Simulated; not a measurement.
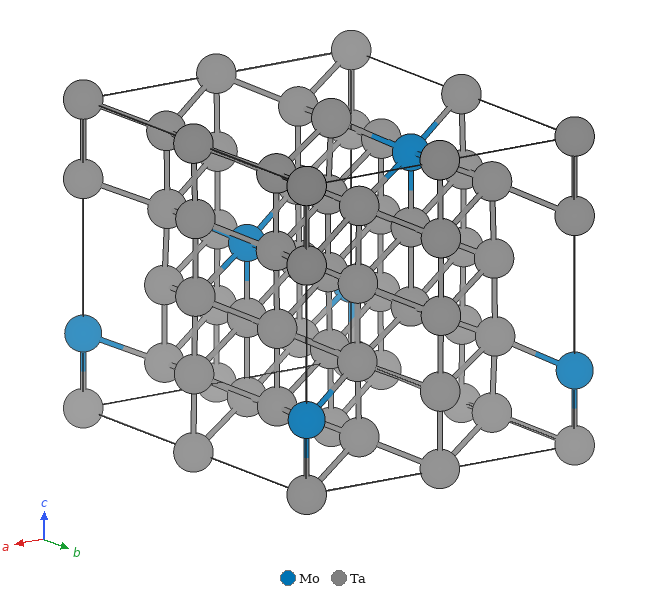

Drawn in the ball-and-stick manner and seen from a general direction. The frame is the conventional unit cell; atoms at its boundary are shown with their periodic copies. Cell: a = 9.388 Å, b = 9.388 Å, c = 11.498 Å, α = 90.00°, β = 90.00°, γ = 120.00°.

Describe the arrangement of the atoms.

Chemical formula Ta14Mo. The lattice is rhombohedral (trigonal R) and the space group R3m (No. 160). Content of the cell: 42 Ta, 3 Mo (Z = 3). By contacts within bonding range, the coordination numbers are Ta 7 to 8 (mean 7.5) and Mo 7. Some metal-metal contacts may not be counted.

Starting structure: a structure listed in the Materials Project, repeated into a supercell with a point defect put in. The atoms were relaxed in a fixed cell with DFT PBE, scalar-relativistic, plane waves, PAW.

Timing: the PBE relaxation behind this (15 atoms in its input) took 86 s on 4 threads of Arm Neoverse V2, with a peak memory of 1 GiB. The host was shared, and the program was a development build.
